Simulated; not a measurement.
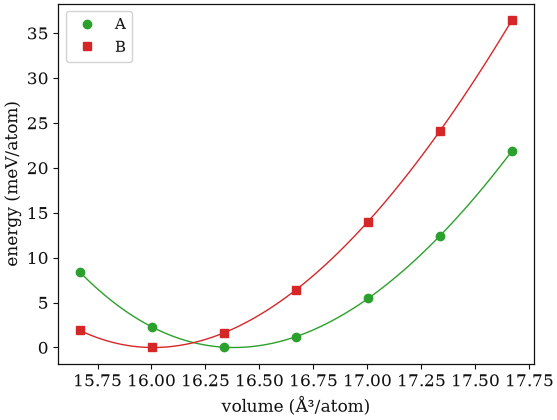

The figure compares two calculations of the energy against volume, each curve from its own zero. The first is for Al, space group P6_3/mmc (No. 194).

The cell holds 2 atoms.

Method: all-electron LAPW DFT, no spin polarisation; energies at scaled volumes of the given cell, shape and fractions fixed, counted from the fit's minimum, third-order Birch-Murnaghan fit. Level: LDA.

| setting | value |
| --- | --- |
| k mesh | 11×11×6 |
| occupations | Fermi–Dirac |
| smearing width | 0.05 eV |
| potentials | all electron LAPW, scalar relativistic |
| program settings | basis error eV/atom 0.001 |

In the second, the level changes from LDA to PBEsol.

### Which of A and B is the second calculation, and what did the change do?

A. The equilibrium volume rises from 16.01 to 16.38 Å³/atom (+2.3 %) and the bulk modulus falls from 81.3 to 79.7 GPa (−2.0 %).

For both, limits of the calculation: the atomic fractions, and in a volume scan the shape, are frozen while scaling, which makes layered, chain and framework solids too stiff.

V0 and the bulk modulus come from third-order Birch–Murnaghan fits.

Wall time of the runs with 2 atoms in the input: PBEsol equation of state, 28 s; LDA equation of state, 30 s. They ran on one thread of Intel Xeon at 2.7 GHz. This isn't a like-for-like benchmark. The hosts were shared, and the program was a development build.
